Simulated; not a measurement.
**Si$_{3}$Mo$_{5}$: density, localisation and related maps**

Input

```
crystal:
  lattice:
    - [7.319973225, 0.0, 0.0]
    - [-3.6599866125, 6.3392827679, 0.0]
    - [0.0, 0.0, 5.06771]
  atoms:
    - { symbol: Si, position: [0.3928635, 0.3928635, 0.75] }
    - { symbol: Si, position: [0.6071365, 0.0, 0.75] }
    - { symbol: Si, position: [0.0, 0.6071365, 0.75] }
    - { symbol: Si, position: [0.6071365, 0.6071365, 0.25] }
    - { symbol: Si, position: [0.3928635, 0.0, 0.25] }
    - { symbol: Si, position: [0.0, 0.3928635, 0.25] }
    - { symbol: Mo, position: [0.66666667, 0.33333333, 0.0] }
    - { symbol: Mo, position: [0.33333333, 0.66666667, 0.0] }
    - { symbol: Mo, position: [0.33333333, 0.66666667, 0.5] }
    - { symbol: Mo, position: [0.66666667, 0.33333333, 0.5] }
    - { symbol: Mo, position: [0.7601955, 0.7601955, 0.75] }
    - { symbol: Mo, position: [0.2398045, 0.0, 0.75] }
    - { symbol: Mo, position: [0.0, 0.2398045, 0.75] }
    - { symbol: Mo, position: [0.2398045, 0.2398045, 0.25] }
    - { symbol: Mo, position: [0.7601955, 0.0, 0.25] }
    - { symbol: Mo, position: [0.0, 0.7601955, 0.25] }
basis:
  ecutwfc: 420
kpoints:
  mp_grid: { grid: [6, 6, 8] }
hamiltonian:
  xc: pbe
scf:
  occupations: { method: gaussian, width: 0.1 }
output:
  forces: true
  stress: true
  eigenvalues: true
  write_density: true
  write_potential: true
  elf: true
  volumetric_format: npy
relax:
  adjacent_minimum: "off"
  f_tol: 0.005
  max_steps: 80
  cell: { stress_tol: 0.05 }
```

Launched as:

```sh
dft run input.yaml --threads 4 --pin off --max-ram 9216MiB --backend cpu --events-out ev --progress --plain --runs-dir out
```

Below, planes, directions and counts refer to the conventional cell (a = 7.30 Å, b = 7.30 Å, c = 5.06 Å, α = 90.00°, β = 90.00°, γ = 120.00°).

The fields are those of the run's last geometry, not of the input's.

Space group P6₃/mcm; a structure from a database of computed crystals, not necessarily the ambient phase; computed without spin polarisation.

All numbers below come from DFT PBE, scalar-relativistic, plane waves, PAW.

In a PAW calculation such maps are meaningful between the atoms, not at the nuclei.

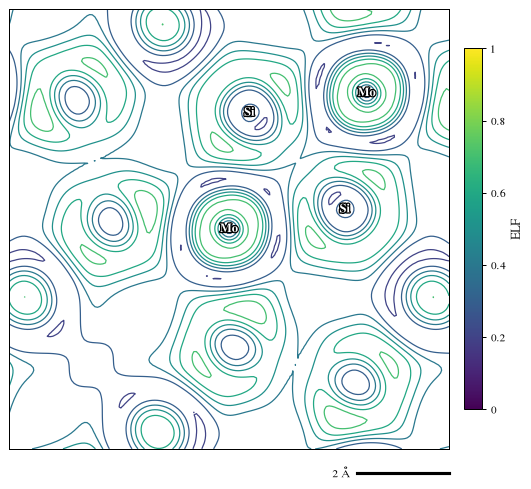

Figure 1. Electron localisation function on the (111) plane of the conventional cell.

Q: What do the fields say about this system?

A: The section cuts through Si and Mo sites.
Atoms just off the plane (Si, 0.4 Å away and Mo, 0.7 Å away) can leave unmarked features too.
Si–Mo (2.58 Å): the ELF peaks at about 0.70 in the valence shell of Si, 0.9 Å from its nucleus, and is about 0.35 at the midpoint.
The features right at Mo lie inside the PAW spheres, where the map follows smoothed inner orbitals and isn't to be read closely.

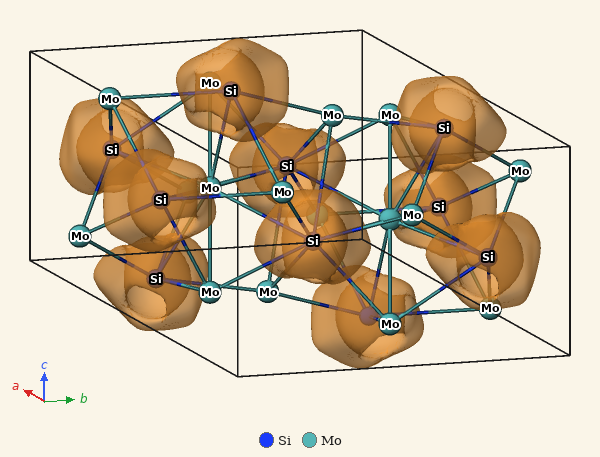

Figure 2. Isosurface of the ELF at 0.6 (orange), seen at an oblique angle. Core shells and regions of very low density are left out. Sticks mark near contacts.

Q: Describe the localisation domains.

A: The ELF exceeds this value in six regions wrapped around Si (the valence shell of each), counted in one cell of 16 atoms. Regions shared between cells count once. Profiles from the grid: Si–Mo (2.51 Å): the ELF peaks at about 0.65 in the valence shell of Si, 0.9 Å from its nucleus, and is about 0.35 at the midpoint. Mo–Mo (2.53 Å): the ELF is about 0.30 at the midpoint.

Q: Does the calculation make it a metal, or give it a gap?

A: It has no gap at the Fermi level at this level of theory.

The PBE cell relaxation behind this (16 atoms in its input) took 2 min of wall time on 4 threads of Intel Xeon at 2.7 GHz, with a peak memory of 1.3 GiB. The host was shared, so the time is rough. The program was a development build.
